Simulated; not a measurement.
**What a change does: single-point calculation on HfO$_{2}$**

System: HfO$_{2}$ (12 atoms in the cell).
Method of run 1: Kohn-Sham DFT of a periodic cell, PBE, NC, no spin polarisation.

The structure derives from an entry of the Crystallography Open Database. Text and figures count atoms from 1; the logs count them from 0 in places.

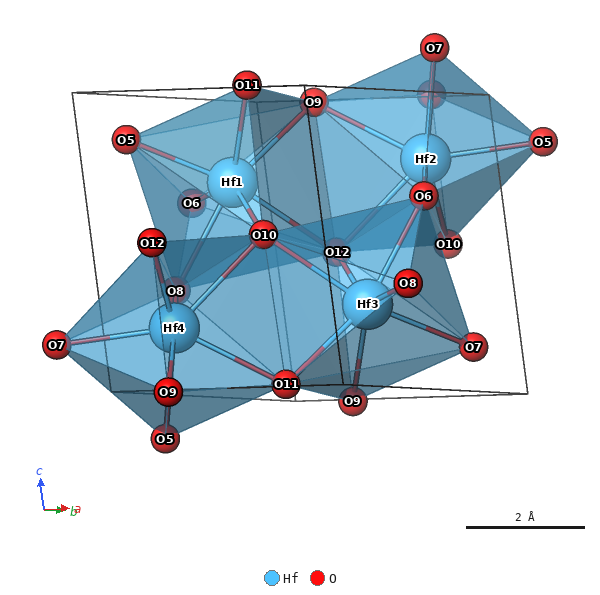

The input geometry (polyhedral view of the cell of the calculation, seen at an oblique angle; polyhedra are completed across the faces of the cell; atoms are numbered from 1 in the order of the input).

**Input, run 1**
```yaml
crystal:
  lattice:
    - [5.0135217044, 0.0, 0.0]
    - [0.0, 5.079839684, 0.0]
    - [-0.8411344054, 0.0, 5.1074318236]
  atoms:
    - { symbol: Hf, position: [0.2755, 0.4603, 0.708] }
    - { symbol: Hf, position: [0.7245, 0.9603, 0.792] }
    - { symbol: Hf, position: [0.7245, 0.5397, 0.292] }
    - { symbol: Hf, position: [0.2755, 0.0397, 0.208] }
    - { symbol: O, position: [0.0742, 0.1684, 0.8467] }
    - { symbol: O, position: [0.9258, 0.6684, 0.6533] }
    - { symbol: O, position: [0.9258, 0.8316, 0.1533] }
    - { symbol: O, position: [0.0742, 0.3316, 0.3467] }
    - { symbol: O, position: [0.4487, 0.7419, 0.9801] }
    - { symbol: O, position: [0.5513, 0.2419, 0.5199] }
    - { symbol: O, position: [0.5513, 0.2581, 0.0199] }
    - { symbol: O, position: [0.4487, 0.7581, 0.4801] }
hamiltonian:
  xc: pbe
  pseudopotentials: { kind: nc }
kpoints:
  mp_grid: { grid: [5, 5, 5] }
scf:
  occupations: { method: fermi_dirac, width: 0.05 }
output:
  forces: true
  stress: true
  eigenvalues: true
  write_density: true
  write_potential: true
  elf: true
  volumetric_format: npy
```

Launched with:
```bash
dft run input.yaml --threads 2 --pin off --max-ram 5120MiB --backend cpu --events-out ev --progress --plain --runs-dir out
```

Hardware: 2 threads of Arm Neoverse V2, 24 GiB of memory available, shared host.

**Output, shortened to warnings, some set-up lines, iterations and results (run 1)**
```
Basis set: ecut = 1240 eV, 12893 PW (Γ), exchange–correlation on 120×120×120 points (8 copies of the dense FFT grid, shifted against one another)
Symmetry: 4 space group operations
k-points: 39 of 125
Initial density: superposition of atomic densities (chi_scale 0.1, normalization cell, long waves kept (reshape's long-wave potential 0.02 eV rms))
[...]
SCF iter   1: F=—  HF=-32699.182476 eV  |F-HF|=—  |Δ(HF+E_count)|=         —  Δρ=1.12e-1  dr2=1.32e1  ethr=3.10e-3  ⟨swp⟩=6.8  Hψ=13279  notcnv=0  defer=52
SCF iter   2: F=—  HF=-32695.352540 eV  |F-HF|=—  |Δ(HF+E_count)|=    3.83e0  Δρ=4.76e-2  dr2=2.95e0  ethr=3.10e-3  ⟨swp⟩=3.0  Hψ=7644  notcnv=0  defer=388
SCF iter   3: F=—  HF=-32694.472147 eV  |F-HF|=—  |Δ(HF+E_count)|=   8.80e-1  Δρ=2.21e-2  dr2=4.96e-1  ethr=1.94e-3  ⟨swp⟩=3.0  Hψ=6476  notcnv=0  defer=388
SCF iter   4: F=—  HF=-32694.391219 eV  |F-HF|=—  |Δ(HF+E_count)|=   8.09e-2  Δρ=6.66e-3  dr2=6.46e-2  ethr=3.26e-4  ⟨swp⟩=3.8  Hψ=6385  notcnv=0  defer=388
SCF iter   5: F=—  HF=-32694.401334 eV  |F-HF|=—  |Δ(HF+E_count)|=   1.01e-2  Δρ=3.26e-3  dr2=1.00e-2  ethr=4.25e-5  ⟨swp⟩=2.2  Hψ=6297  notcnv=0  defer=383
SCF iter   6: F=—  HF=-32694.402573 eV  |F-HF|=—  |Δ(HF+E_count)|=   1.24e-3  Δρ=1.63e-3  dr2=2.15e-3  ethr=6.58e-6  ⟨swp⟩=2.1  Hψ=6005  notcnv=0  defer=383
SCF iter   7: F=—  HF=-32694.403583 eV  |F-HF|=—  |Δ(HF+E_count)|=   1.01e-3  Δρ=4.24e-4  dr2=1.87e-4  ethr=1.41e-6  ⟨swp⟩=2.1  Hψ=5528  notcnv=0  defer=383
SCF iter   8: F=—  HF=-32694.403725 eV  |F-HF|=—  |Δ(HF+E_count)|=   1.42e-4  Δρ=2.07e-4  dr2=3.92e-5  ethr=1.23e-7  ⟨swp⟩=2.0  Hψ=5545  notcnv=0  defer=383
SCF iter   9: F=—  HF=-32694.403146 eV  |F-HF|=—  |Δ(HF+E_count)|=   5.78e-4  Δρ=4.88e-5  dr2=2.81e-6  ethr=2.58e-8  ⟨swp⟩=2.2  Hψ=5646  notcnv=0  defer=383
SCF iter  10: F=—  HF=-32694.403148 eV  |F-HF|=—  |Δ(HF+E_count)|=   1.59e-6  Δρ=2.48e-5  dr2=4.49e-7  ethr=1.85e-9  ⟨swp⟩=2.3  Hψ=6025  notcnv=0  defer=383
SCF iter  11: F=—  HF=-32694.403148 eV  |F-HF|=—  |Δ(HF+E_count)|=   5.55e-9  Δρ=1.07e-5  dr2=1.09e-7  ethr=6.58e-11  ⟨swp⟩=20.4  Hψ=35575  notcnv=0
SCF iter  12: F=-32694.403148 eV  HF=-32694.403148 eV  |F-HF|=5.16e-9  |Δ(HF+E_count)|=  9.82e-11  Δρ=2.92e-6  dr2=8.79e-9  ethr=6.58e-11  ⟨swp⟩=10.9  Hψ=28475  notcnv=0
SCF 1 converged in 12 iterations: F = -32694.403148 eV  dr2 = 8.79e-9
SCF converged after 12 iterations
Free energy (F): -32694.403148 eV
Harris-Foulkes:  -32694.403148 eV  (|F-HF|=5.16e-9)
Internal energy: -32694.403148 eV  (E = F + TS)
E sigma→0 (E₀):  -32694.403148 eV
Fermi energy:    18.118900 eV
--- Per-component energies (eV) ---
  E_band       = 307.562073
  E_kinetic    = 17757.959429
  E_local      = -26740.205823  (includes V_loc(G=0)·N_el)
  E_nonlocal   = -5768.401209
  E_hartree    = 9498.019027
  E_xc         = -5141.170616
  E_vxc        = -3937.830595  (∫ρ·V_xc dr)
  E_ewald      = -22300.603956
  E_smearing   = -0.000000  (= −TS)
  E_closure    = 0.000000  (closes the sum)
  Σ components = -32694.403148   (vs F -32694.403148, Δ=0.00e0)
--- Forces (eV/Å), atoms counted from 1 ---
  atom   1  Hf     0.59170985     0.17758585     0.32283655
  atom   2  Hf    -0.59170985     0.17758585    -0.32283655
  atom   3  Hf    -0.59170985    -0.17758585    -0.32283655
  atom   4  Hf     0.59170985    -0.17758585     0.32283655
  atom   5  O     -0.54115131    -0.23425556    -0.37610013
  atom   6  O      0.54115131    -0.23425556     0.37610013
  atom   7  O      0.54115131     0.23425556     0.37610013
  atom   8  O     -0.54115131     0.23425556    -0.37610013
  atom   9  O     -0.38979686     0.05200656    -0.00459228
  atom  10  O      0.38979686     0.05200656     0.00459228
  atom  11  O      0.38979686    -0.05200656     0.00459228
  atom  12  O     -0.38979686    -0.05200656    -0.00459228
  max |Σ_I F_I| component: 1.67e-16 eV/Å
--- Stress (GPa, compression-positive) ---
       23.877962      -0.000000       1.647939
       -0.000000      23.681706      -0.000000
        1.647939      -0.000000      24.130312
  P = ⅓ Tr σ = 23.8967 GPa (238.967 kbar)
```

The input of run 2 differs as follows (lines with − go, lines with + come):
```diff
-  xc: pbe
-  pseudopotentials: { kind: nc }
+  xc: blyp
+  pseudopotentials: { kind: paw }
```

Predict how the results change.

The total energies belong to different models, so their difference says nothing on which is more stable or more accurate. The gap on the mesh goes from 4.41 to 4.46 eV. The pressure goes from 23.90 to 31.02 GPa. The largest force goes from 0.699 to 0.750 eV/Å. The functional changes from PBE to BLYP. The SCF takes 8 iterations against 12. The default cutoff goes from 1240 to 420 eV with the change. The plane waves at Γ go from 12893 to 2535. On the same kind of shared host run 2 took about 0.18 times as long. The two runs start from different initial densities, which also moves the count.

**Output, shortened to warnings, some set-up lines, iterations and results (run 2)**
```
Basis set: ecut = 420 eV, 2535 PW (Γ), exchange–correlation on 72×72×72 points (8 copies of the dense FFT grid, shifted against one another)
Symmetry: 4 space group operations
k-points: 39 of 125
Initial density: superposition of atomic densities (neutral atoms: chi_scale 0, normalization atom), corrected by the library's trained network
[...]
SCF iter   1: F=—  HF=-67557.213042 eV  |F-HF|=—  |Δ(HF+E_count)|=         —  Δρ=2.31e-2  dr2=4.84e-1  ethr=1.77e-3  ⟨swp⟩=6.0  Hψ=11280  notcnv=0  defer=88
SCF iter   2: F=—  HF=-67557.077417 eV  |F-HF|=—  |Δ(HF+E_count)|=   1.36e-1  Δρ=2.98e-3  dr2=7.13e-3  ethr=3.19e-4  ⟨swp⟩=2.0  Hψ=6652  notcnv=0  defer=387
SCF iter   3: F=—  HF=-67557.075805 eV  |F-HF|=—  |Δ(HF+E_count)|=   1.61e-3  Δρ=1.44e-3  dr2=1.60e-3  ethr=4.69e-6  ⟨swp⟩=2.0  Hψ=5500  notcnv=0  defer=387
SCF iter   4: F=—  HF=-67557.075942 eV  |F-HF|=—  |Δ(HF+E_count)|=   1.37e-4  Δρ=7.64e-4  dr2=6.12e-4  ethr=1.05e-6  ⟨swp⟩=2.0  Hψ=4293  notcnv=0  defer=387
SCF iter   5: F=—  HF=-67557.075983 eV  |F-HF|=—  |Δ(HF+E_count)|=   4.03e-5  Δρ=1.42e-4  dr2=2.85e-5  ethr=4.02e-7  ⟨swp⟩=2.2  Hψ=5742  notcnv=0  defer=387
SCF iter   6: F=—  HF=-67557.075962 eV  |F-HF|=—  |Δ(HF+E_count)|=   2.03e-5  Δρ=6.25e-5  dr2=4.48e-6  ethr=1.87e-8  ⟨swp⟩=2.0  Hψ=6164  notcnv=0  defer=387
SCF iter   7: F=—  HF=-67557.075962 eV  |F-HF|=—  |Δ(HF+E_count)|=   1.31e-7  Δρ=5.11e-5  dr2=2.64e-6  ethr=2.95e-9  ⟨swp⟩=2.0  Hψ=5541  notcnv=0  defer=387
SCF iter   8: F=-67557.075962 eV  HF=-67557.075962 eV  |F-HF|=3.41e-8  |Δ(HF+E_count)|=   4.98e-7  Δρ=6.31e-6  dr2=4.68e-8  ethr=6.58e-11  ⟨swp⟩=13.9  Hψ=30267  notcnv=0
SCF 1 converged in 8 iterations: F = -67557.075962 eV  dr2 = 4.68e-8
SCF converged after 8 iterations
Free energy (F): -67557.075962 eV
Harris-Foulkes:  -67557.075962 eV  (|F-HF|=3.41e-8)
Internal energy: -67557.075962 eV  (E = F + TS)
E sigma→0 (E₀):  -67557.075962 eV
Fermi energy:    17.838332 eV
--- Per-component energies (eV) ---
  E_band       = 264.272974
  E_kinetic    = 3122.041807
  E_local      = -23915.379858  (includes V_loc(G=0)·N_el)
  E_nonlocal   = -4582.102421
  E_hartree    = 11017.437105
  E_xc         = -1784.447782
  E_vxc        = -1803.063684  (∫ρ·V_xc dr)
  E_paw        = -29114.389996  (= ΣΔE_a)
  E_vpaw       = 5407.889968  (= ΣTr[D̂ρ^β])
  E_aug_tail   = 0.020574  (compensation charges beyond the density's cutoff)
  E_ewald      = -22300.603956
  E_core_change = 0.348565  (= ΣΔE_core)
  E_smearing   = -0.000000  (= −TS)
  E_closure    = -0.000000  (closes the sum)
  Σ components = -67557.075962   (vs F -67557.075962, Δ=0.00e0)
--- Forces (eV/Å), atoms counted from 1 ---
  atom   1  Hf     0.56040507     0.24546695     0.35161078
  atom   2  Hf    -0.56040507     0.24546695    -0.35161078
  atom   3  Hf    -0.56040507    -0.24546695    -0.35161078
  atom   4  Hf     0.56040507    -0.24546695     0.35161078
  atom   5  O     -0.57411325    -0.20807574    -0.43546950
  atom   6  O      0.57411325    -0.20807574     0.43546950
  atom   7  O      0.57411325     0.20807574     0.43546950
  atom   8  O     -0.57411325     0.20807574    -0.43546950
  atom   9  O     -0.46543723     0.04807032    -0.00654043
  atom  10  O      0.46543723     0.04807032     0.00654043
  atom  11  O      0.46543723    -0.04807032     0.00654043
  atom  12  O     -0.46543723    -0.04807032    -0.00654043
  max |Σ_I F_I| component: 1.67e-16 eV/Å
--- Stress (GPa, compression-positive) ---
       31.037871      -0.000000       1.975050
       -0.000000      30.590645      -0.000000
        1.975051      -0.000000      31.431479
  P = ⅓ Tr σ = 31.0200 GPa (310.200 kbar)
```

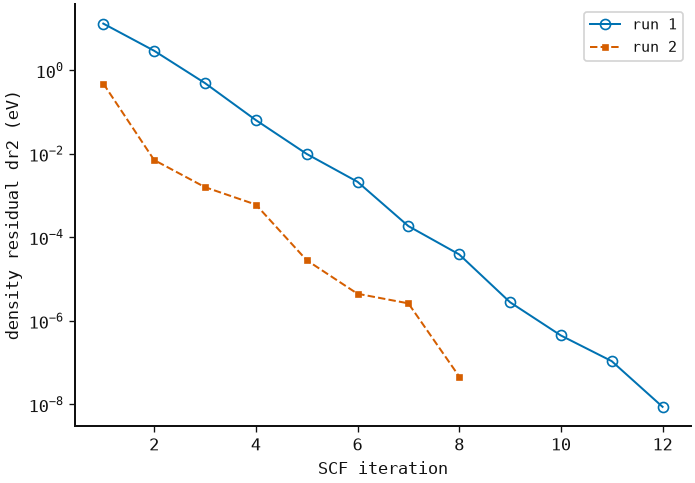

Convergence of the two runs: density residual dr2 against the SCF iteration. Run 1 takes 12 iterations in all, and run 2 takes 8.

**The two runs side by side**

```csv
quantity,run 1,run 2
outcome,converged,converged
free energy per atom (eV),−2724.5336,−5629.7563
gap on the mesh (eV),4.41,4.46
pressure (GPa),23.90,31.02
largest force (eV/Å),0.699,0.750
SCF iterations,12,8
irreducible k-points,39,39
plane waves at Γ,12893,2535
wall time (shared host),1.8 min,19 s
```

For both runs: Spin–orbit coupling is left out, which matters for Hf. For run 1: The cell is under a pressure of 24 GPa at this level, so it is not at its equilibrium volume. For run 2: Points of doubt noted for this run: forces on files of another functional. The cell is under a pressure of 31 GPa at this level, so it is not at its equilibrium volume.
